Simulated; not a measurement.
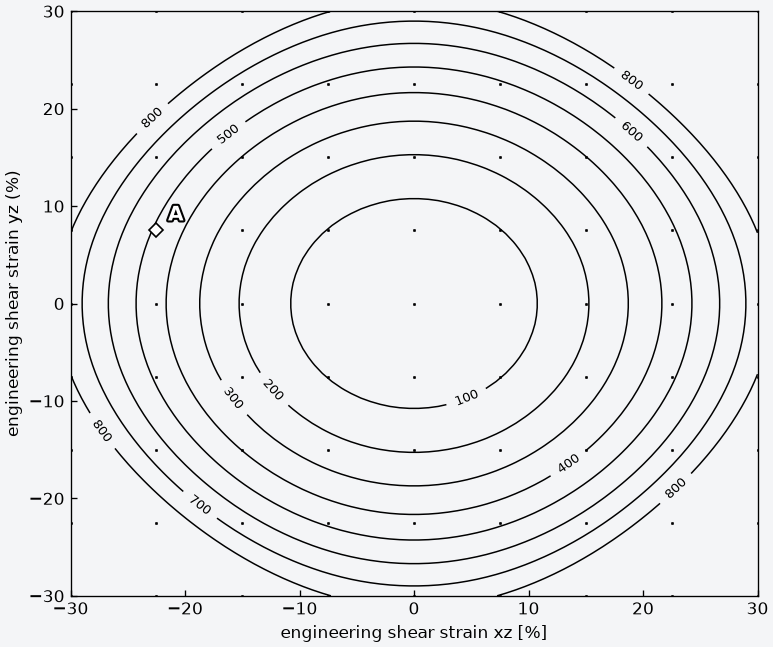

Pt (Im-3m, No. 229; 1 atom in the cell). The energy is mapped over two homogeneous strains (x, y and z along the cube axes). First axis: engineering shear strain xz. Second axis: engineering shear strain yz. Nothing is relaxed (symmetry fixes all fractional coordinates). Grid: 9 × 9 points; 15 points were computed and 66 follow by symmetry. Points are written as (first, second). Energies are in meV/atom, from the lowest grid point. Theory: DFT PBEsol, scalar-relativistic, plane waves, PAW. Settings: cutoff 420 eV, k-mesh 20×20×20, gaussian smearing 0.15 eV, no spin polarisation.

In the figure: contour lines labelled in meV/atom (none above 800), dots at the grid points, the point A. Between grid points the surface is interpolated.

**Is A at rest? If not, where is it pushed?**

A, at (−22.5 %, 7.5 %), is not a stationary point. The computed force is 38 meV/atom for each 1 % towards larger values of engineering shear strain xz and 14 meV/atom for each 1 % towards smaller values of engineering shear strain yz.

PAW datasets: the set soft_1.

Timing: the run behind this took 5.2 min of wall time on one thread of Intel Xeon Platinum 8488C (Sapphire Rapids). Launch command: `dft run input.yaml --threads 1 --pin off --max-ram 2048MiB --backend cpu --events-out ev --progress --plain --runs-dir out`. The host was shared, so the time is rough. The program was a development build.
